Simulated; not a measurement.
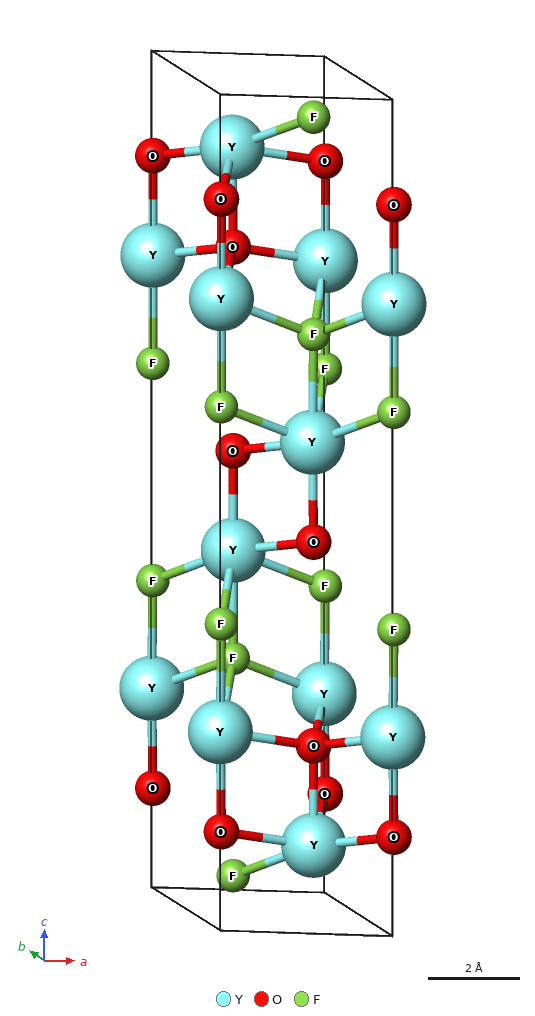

A ball-and-stick rendering, viewed slightly off an axis. One drawn cell (a repeat of the simulation cell) is outlined, and atoms on its boundary appear in each equivalent place.

The composition is YOF.

> What does the coordination shell of F look like?

Four Y in a distorted tetrahedral arrangement at about 2.4 to 2.5 Å.

> Describe the bonded network.

The bonds build a three-dimensional framework.

The initial geometry was a structure as deposited in the Crystallography Open Database. The cell was then strained or its atoms displaced on purpose. It was the input of a calculation with the program.

Run time: the PBE single point behind this (6 atoms in its input) took 5.6 s (wall time) on one thread of AMD EPYC 9R45 (Zen 5), with a peak memory of 0.52 GiB. The host was shared, and the program was a development build.
